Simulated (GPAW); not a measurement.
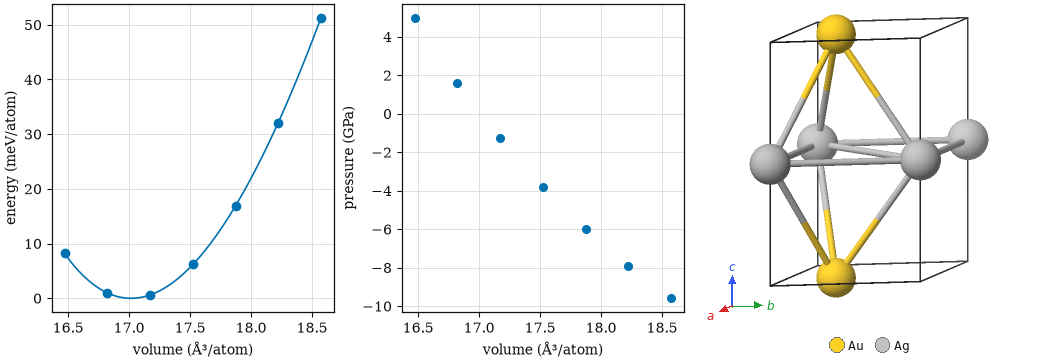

Method: PAW DFT in plane waves, on a grid or in atomic orbitals, no spin polarisation; energies at scaled volumes of the given cell, shape and fractions fixed, counted from the fit's minimum, third-order Birch-Murnaghan fit (GPAW 26.7.0). Level: PBEsol.

| setting | value |
| --- | --- |
| k mesh | 10×10×6 |
| occupations | Fermi–Dirac |
| smearing width | 0.05 eV |
| potentials | PAW data sets made by gpaw setup for the functional |
| wave cutoff | 600 eV |
| program settings | basis pw |

Cell as given: a = 2.935 Å, b = 2.935 Å, c = 4.697 Å, α = 90.00°, β = 90.00°, γ = 120.00°; 2 atoms.

Figure. Energy and pressure against volume for AgAu, space group P-6m2 (No. 187). The conventional cell is drawn beside the plot.

A third-order Birch–Murnaghan fit gives V0 = 17.02 Å³/atom, B0 = 140 GPa and B′ = 5.6. The energy is 8.19 meV/atom at volume 16.47 Å³/atom and 51.27 meV/atom at 18.57 Å³/atom; the lowest computed point is at volume 17.17 Å³/atom (0.62 meV/atom). The pressure falls from 4.99 GPa at volume 16.47 Å³/atom to −9.59 GPa at 18.57 Å³/atom, and changes sign near 17.02 Å³/atom.

Note: spin-orbit coupling left out, heavy elements; the atomic fractions, and in a volume scan the shape, are frozen while scaling, which makes layered, chain and framework solids too stiff.

Cost: the PBEsol equation of state behind this (2 atoms in its input) took 3.4 min on one thread of Arm Neoverse V2. The host was shared, so the time is rough.
